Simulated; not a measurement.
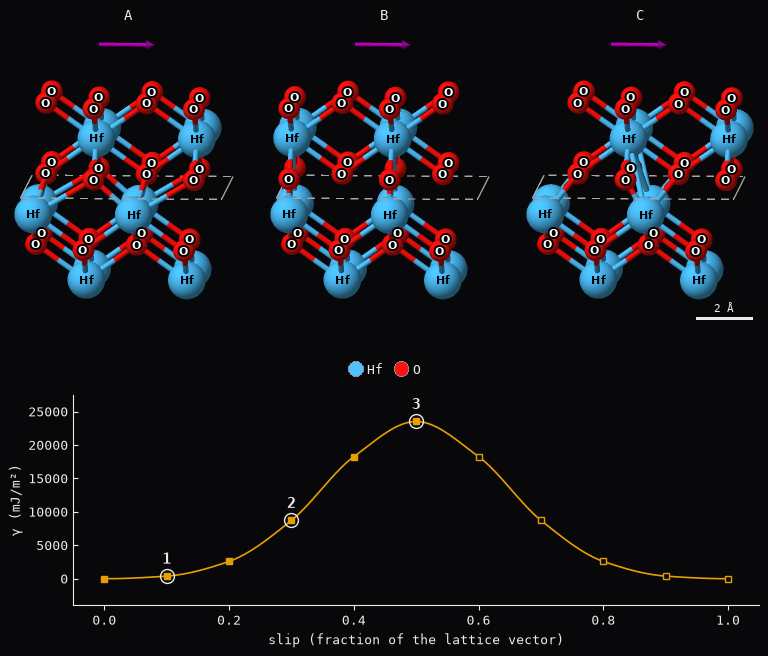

A scan of solid HfO2 (Fm-3m): the crystal above a cut along the (0 0 1) plane of the conventional cell (between a plane of Hf below and one of O above, 1.27 Å apart) is slid rigidly by fractions of an in-plane lattice vector 3.60 Å long (a generalised stacking fault). One cut stands in each cell, which starts 10.2 Å high; nothing is relaxed, and the dashed outline marks the cut, the arrow on top the direction of slip. The frames are shuffled; the numbered points of the plot belong to them. Hollow markers are points alike by symmetry, not computed again. The picture is a ball-and-stick view of the layers on both sides of the cut, seen from the side, nearly along the cut plane.

The calculation used DFT PBE, scalar-relativistic, plane waves, PAW. (plane-wave cutoff 420 eV; k-point mesh 6 × 6 × 3; occupations gaussian; smearing width 0.05 eV; no spin polarisation). Energies (free energies at the smearing named) are counted from the relaxed crystal.

Q: Which frame belongs to which numbered point?

A: Point 1 is frame A (the slip 0.10, 393 mJ/m²); 2 is frame C (the slip 0.30, 8734 mJ/m²); 3 is frame B (the slip 0.50, 23526 mJ/m²). The curve starts and ends at zero, since a full lattice vector restores the crystal. Its highest computed point is 23526 mJ/m² at slip 0.50, which the unstable stacking-fault energy of this rigid path equals or slightly exceeds. No local minimum shows among the points, so there is no metastable fault on this line. The path is symmetric about half-way. Relaxation across the fault would lower the values.

Run times: 6 of the runs behind this (PBE single point; inputs of 12 atoms) took 7.7 to 38 s of wall time each (median 24 s), on 2 threads of Intel Xeon Platinum 8375C (Ice Lake). Launch command: `dft run input.yaml --threads 2 --pin off --max-ram 5120MiB --backend cpu --events-out ev --progress --plain --runs-dir out`. The hosts were shared with other jobs. The program was a development build.
